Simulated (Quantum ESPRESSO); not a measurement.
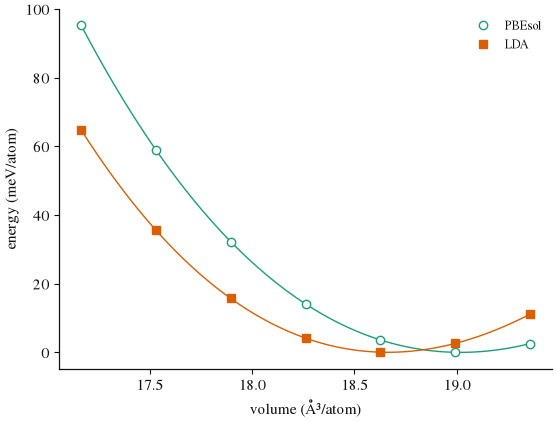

The picture above shows the energy against volume, with one curve for each functional, for PtS₂ (space group P-3m1).

Method: plane-wave DFT, no spin polarisation; energies at scaled volumes of the given cell, shape and fractions fixed, counted from the fit's minimum, third-order Birch-Murnaghan fit (Quantum ESPRESSO 7.5). All runs: no spin polarisation.

- k mesh: 9×9×5
- occupations: Fermi–Dirac
- smearing width: 0.05 eV

Settings that differ: PBEsol: density cutoff 4570 eV, wave cutoff 1140 eV, potentials PseudoDojo-0.4.1-SR-PBEsol-standard; LDA: density cutoff 4140 eV, wave cutoff 1030 eV, potentials PseudoDojo-0.4.1-SR-LDA-standard.

### Order the curves by fitted equilibrium volume, smallest first.

LDA 18.662, PBEsol 19.017 Å³/atom.

### Order the curves by fitted bulk modulus, smallest first.

PBEsol 139.2, LDA 147.4 GPa.

Keep in mind: spin-orbit coupling left out, heavy elements; the atomic fractions, and in a volume scan the shape, are frozen while scaling, which makes layered, chain and framework solids too stiff.

Wall time of the runs with 3 atoms in the input: LDA single point (7 runs), 56 to 65 s each; PBEsol single point (7 runs), 66 to 75 s each; LDA equation of state, 6.9 min; PBEsol equation of state, 8 min. They ran on one thread of Arm Neoverse V2. This isn't a like-for-like benchmark. The hosts were shared, so the times are rough.
